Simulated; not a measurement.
# Mg8CO8 (cell with a defect): what the fields show

```yaml
crystal:
  lattice:
    - [0.00000, 4.19800, 4.19800]
    - [4.19800, 0.00000, 4.19800]
    - [4.19800, 4.19800, 0.00000]
  atoms:
    - { symbol: Mg, position: [0.00368, 0.02215, 0.96970] }
    - { symbol: O, position: [0.24019, 0.27668, 0.24208] }
    - { symbol: Mg, position: [0.00372, 0.02212, 0.50498] }
    - { symbol: O, position: [0.24022, 0.27667, 0.74148] }
    - { symbol: Mg, position: [0.99684, 0.54305, 0.98029] }
    - { symbol: O, position: [0.25127, 0.77254, 0.23831] }
    - { symbol: Mg, position: [0.98546, 0.54156, 0.48672] }
    - { symbol: O, position: [0.24014, 0.77755, 0.74139] }
    - { symbol: Mg, position: [0.49209, 0.02164, 0.99335] }
    - { symbol: O, position: [0.80485, 0.08360, 0.30608] }
    - { symbol: Mg, position: [0.46846, 0.02217, 0.50490] }
    - { symbol: O, position: [0.74084, 0.27667, 0.74145] }
    - { symbol: Mg, position: [0.47901, 0.54307, 0.98024] }
    - { symbol: O, position: [0.73708, 0.77259, 0.23832] }
    - { symbol: Mg, position: [0.47903, 0.54306, 0.49810] }
    - { symbol: O, position: [0.73708, 0.77256, 0.75250] }
    - { symbol: C, position: [0.71683, 0.34733, 0.21810] }
```

The SCF solution may not be the lowest one; PAW files of the earlier set (soft_1); spin-polarised.

Level of theory: DFT PBE-D3(BJ), scalar-relativistic, plane waves, PAW.

Core electrons are frozen (PAW), and the valence fields are smoothed inside the atomic spheres.

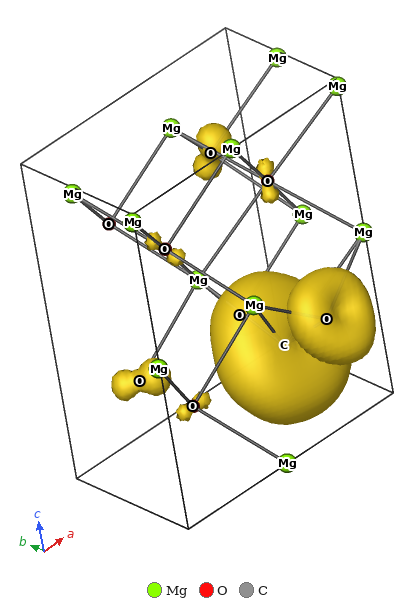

Figure 1. Isosurfaces of the magnetisation density (up minus down) at +0.05 (yellow) and −0.05 e/Å³ (cyan), seen slightly off an axis. Sticks mark near contacts.

**Which atoms carry the moments, and with what signs?**

The spin density sits on C: +0.4 μB in one cell of 17 atoms, with smaller moments on O (up to +0.26 μB): with much of the spin spread outside that site. The cell of the calculation (17 atoms) carries 2.0 μB of net spin moment. Only one sign reaches the isovalue.

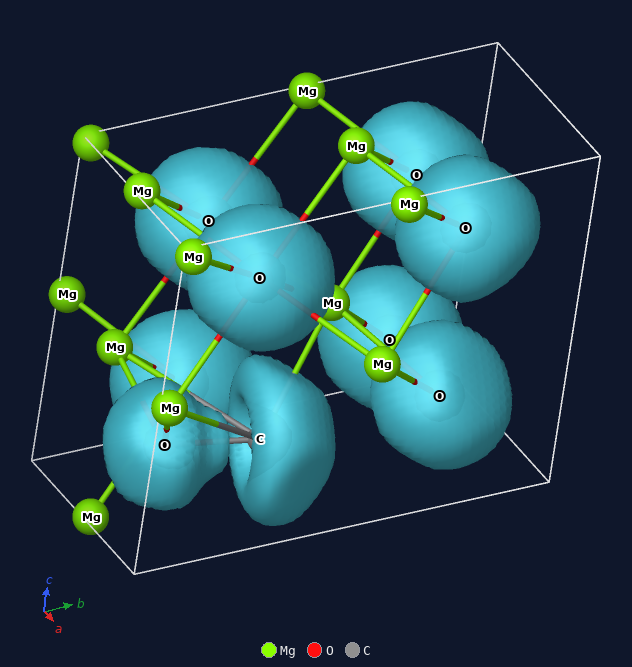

Figure 2. Isosurface of the electron localisation function at 0.65 (cyan), seen slightly off an axis. Only the valence region is drawn (cores and ρ < 0.01 e/Å³ removed). Sticks mark near contacts.

**Describe the localisation domains.**

At this value the surface marks out one region on O in which the atom's valence shell and bonds are merged, one region wrapped around C (its valence shell) and seven regions wrapped around O (the valence shell of each), counted in one cell of 17 atoms. Any copies at cell faces, edges or corners count once.


C–O (1.28 Å): the ELF peaks at about 0.85 between the atoms. Mg–O (1.86 Å): the ELF peaks at about 0.90 in the valence shell of O, 0.7 Å from its nucleus, and is about 0.35 at the midpoint (a closed-shell, largely ionic contact).

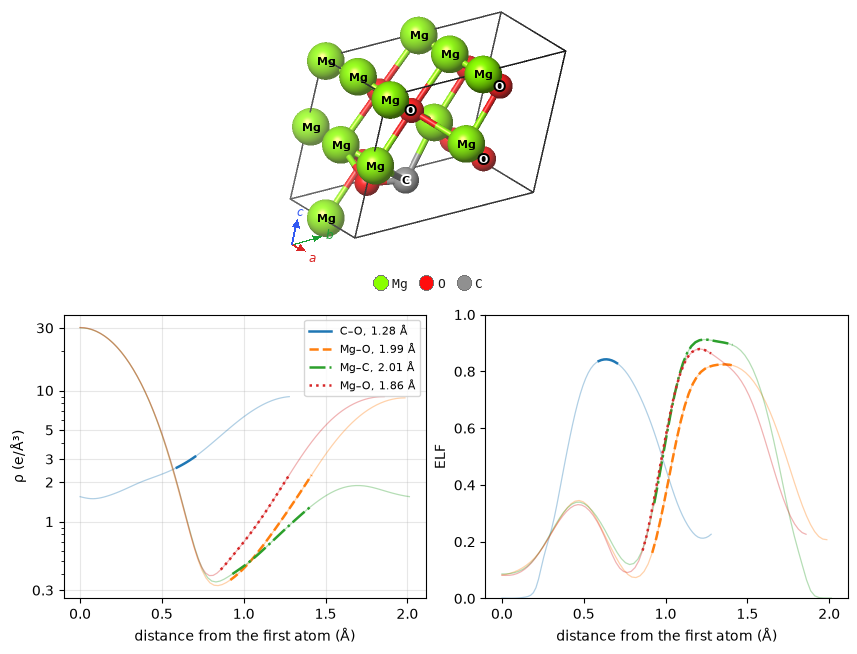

Figure 3. Valence pseudo-density and electron localisation function along straight lines between neighbouring atoms. Thin, pale parts lie inside the atomic spheres. The structure is drawn too.

**Compare the contacts.**

C–O (1.28 Å): ρ at the midpoint is about 2.8 e/Å³; the ELF peaks at about 0.85 between the atoms.
Mg–O (1.99 Å): the density is about 0.43 e/Å³ at the midpoint; the ELF peaks at about 0.80 in the valence shell of O, 0.6 Å from its nucleus, and is about 0.35 at the midpoint (a closed-shell, largely ionic contact).
Mg–C (2.01 Å): ρ is about 0.46 e/Å³ halfway; the ELF peaks at about 0.90 in the valence shell of C, 0.8 Å from its nucleus, and is about 0.55 at the midpoint.
Mg–O (1.86 Å): ρ is about 0.54 e/Å³ halfway; the ELF peaks at about 0.90 in the valence shell of O, 0.7 Å from its nucleus, and is about 0.35 at the midpoint: a closed-shell, largely ionic contact.

Timing: a run of the PBE-D3(BJ) relaxation behind this (17 atoms in its input) took 2.5 min of wall time on 2 threads of Arm Neoverse V1, with a peak memory of 0.87 GiB. Command: `dft run input.yaml --threads 2 --pin off --max-ram 5120MiB --backend cpu --events-out ev --progress --plain --runs-dir out`. The host was shared, and the program was a development build.
